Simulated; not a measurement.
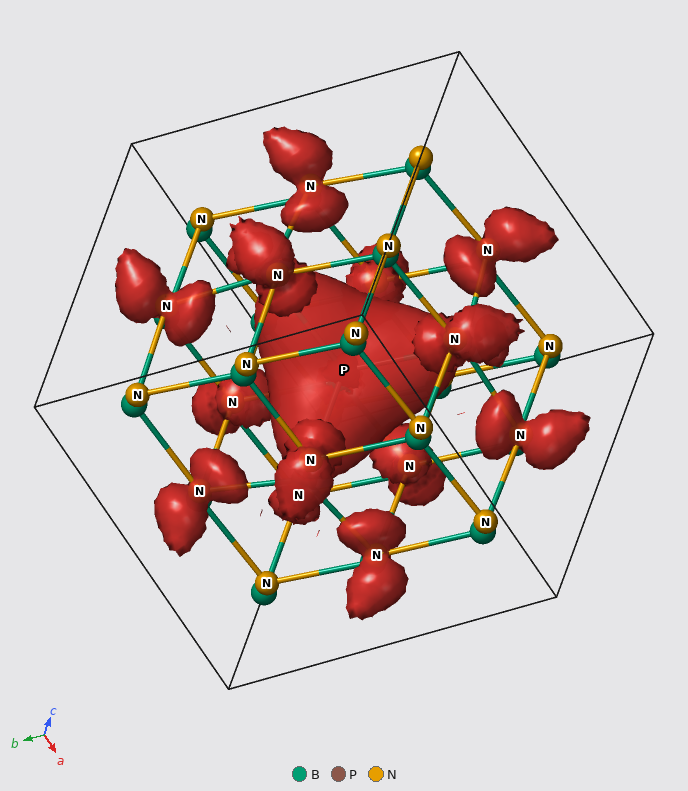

The picture shows: P on a nitrogen site in BN (54-site supercell, relaxed). Density of the Kohn–Sham states between −2.41 and −1.80 eV from the Fermi level (set midway between the highest filled and lowest empty level), scaled to one electron: red surface at 0.015 1/Å³, in the supercell (defect at the centre) seen at an oblique angle.

Host space group F-43m; k mesh 2×2×2, Gaussian smearing of 0.05 eV; spin-polarised. The host cell comes from a database of computed structures, not from a measurement. Periodic copies of the defect are only 7.7 Å apart, so its states may overlap. The defect started at one place with small seeded moments; other sites and spin states weren't tried.

Method: DFT PBE, scalar-relativistic, plane waves, PAW.

In a PAW calculation such maps are meaningful between the atoms, not at the nuclei.

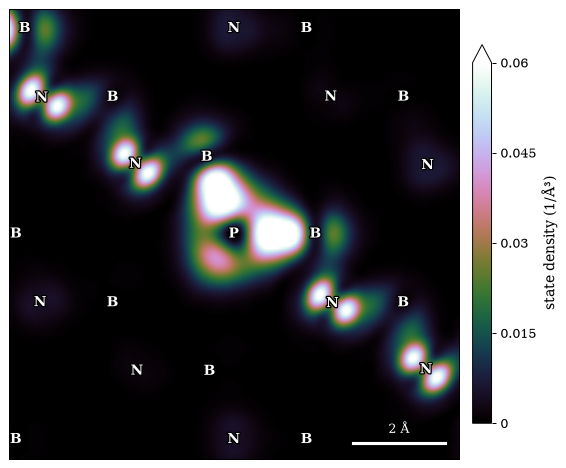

The same field as a map on a plane through the defect site (centre) and two of its neighbours; periodic copies of the defect may show near the edges.

Describe this state.

Answer. The summed density of these states is localised: about 75 % of it stands above the even share that like atoms far from the site hold, and about 35 % lies on the five atoms within 1.8 Å of the site, out of 54. The largest shares are on the P atom at the site (30 %). Shares are sums over atomic cells sized by the Bader volumes. Projected on a minimal set of atomic orbitals, a measure other than the cells, its character is N 2p (45 %), B 2p (30 %) and P 3p (25 %). The window holds 4.2 one-electron states a cell. The perfect supercell's gap on this k mesh is 4.5 eV (semilocal functionals narrow gaps, and a coarse mesh can miss the band edges).

Run times: 7.4 s (state densities), 2.2 s (perfect supercell) and 2.3 min (neutral defect), on 4 threads of Intel(R) Xeon(R) 6975P-C (Granite Rapids), on a shared host.
